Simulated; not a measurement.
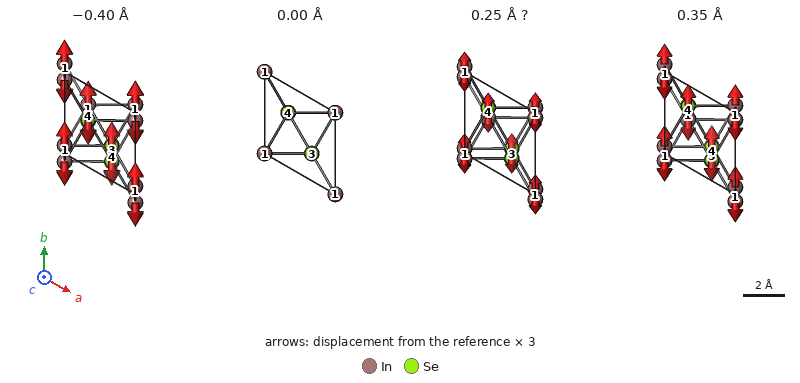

Energy scan for solid InSe (R3m), in which a normal mode at the zone centre (one arbitrary combination within a set of 2 degenerate modes) is frozen in with the cell fixed, the amplitude being the largest displacement of an atom. Style: ball-and-stick. Shown: the conventional cell (3 times the calculation's cell), along the c axis. Red arrows: displacements from the reference. Lengths and directions refer to the drawn axes.

Computed with DFT PBEsol, scalar-relativistic, plane waves, PAW. Set-up: plane-wave cutoff 420 eV; k-point mesh 12 × 12 × 12; occupations gaussian; smearing width 0.03 eV; no spin polarisation. Energies (free energies at the smearing named) are counted from the relaxed crystal.

| largest displacement (Å) | ΔE (meV/cell) |
| --- | --- |
| −0.40 | 169.1 |
| −0.20 | 39.5 |
| 0.00 | 0.0 |
| 0.10 | 9.6 |
| 0.25 | ? |
| 0.30 | 91.8 |
| 0.35 | 127.2 |

**Estimate the missing energy from the other rows, and compare with the calculation.**

A straight line between the two neighbours gives 71.2 meV/cell. A cubic through the four nearest rows (0.00, 0.10, 0.30, 0.35) gives, with Lagrange weights, (−0.0714)(0.0) + (0.2500)(9.6) + (1.2500)(91.8) + (−0.4286)(127.2) = 62.6 meV/cell. The calculation gives 62.6 meV/cell, so the cubic is right to the digits shown and the straight line 8.6 meV/cell too high, as the curve bends upwards here.

The whole profile:

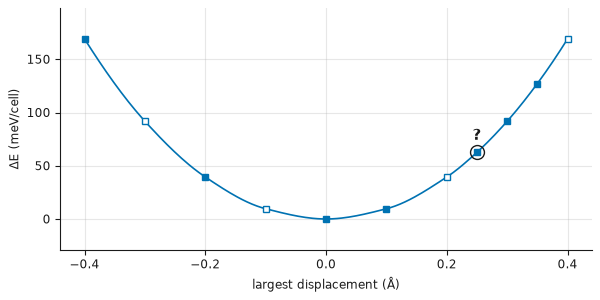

Limits of the set-up: without a dispersion correction the spacing of layers or molecules that only dispersion holds together is unreliable.

Run times: 7 of the runs behind this (PBEsol single point; inputs of 4 atoms) needed 22 to 97 s of wall time each (median 69 s), on 2 threads of Intel Xeon 6975P-C (Granite Rapids). Launch command: `dft run input.yaml --threads 2 --pin off --max-ram 5120MiB --backend cpu --events-out ev --progress --plain --runs-dir out`. The hosts were shared, so the times are rough. The program was a development build.
